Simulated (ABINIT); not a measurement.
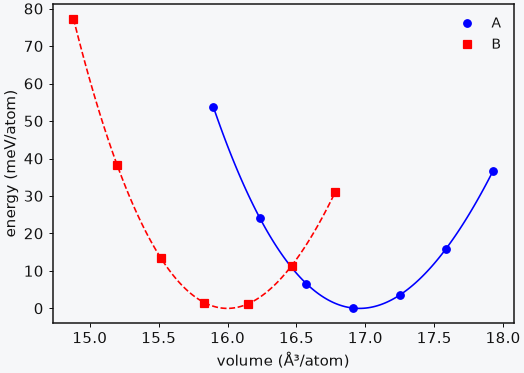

The figure compares two calculations of the energy against volume, each curve from its own zero. The first is for MoW, space group Cmmm (No. 65).

The cell holds 2 atoms.

How it was computed, with ABINIT 10.8.3: plane-wave DFT, no spin polarisation; energies at scaled volumes of the given cell, shape and fractions fixed, counted from the fit's minimum, third-order Birch-Murnaghan fit. Level: PBE.

k mesh 10×10×6; occupations Fermi–Dirac; smearing width 0.05 eV; potentials JTH PAW PBE v2.0; wave cutoff 435.4 eV; program settings ecut fine grid 870.764 eV.

In the second, Mo is replaced by Nb on all its sites, which gives NbW in the same structure.

**Which of A and B is the second calculation, and what did the change do?**

A. The equilibrium volume rises from 16.00 to 16.96 Å³/atom (+6.0 %) and the bulk modulus falls from 281 to 233 GPa (−17 %).

For both, limits of the calculation: pressures at fixed basis lie under the slope of the energies; the atomic fractions, and in a volume scan the shape, are frozen while scaling, which makes layered, chain and framework solids too stiff.

V0 and the bulk modulus come from third-order Birch–Murnaghan fits.

Time and hardware: of two timed runs behind this (PBE equation of state; inputs of 2 atoms), the shorter took 3.5 min of wall time and the longer 4.6 min, on one thread of Arm Neoverse V1 or Arm Neoverse V2. Launch command: `abinit run.abi > log 2>&1`. The hosts were shared with other jobs.
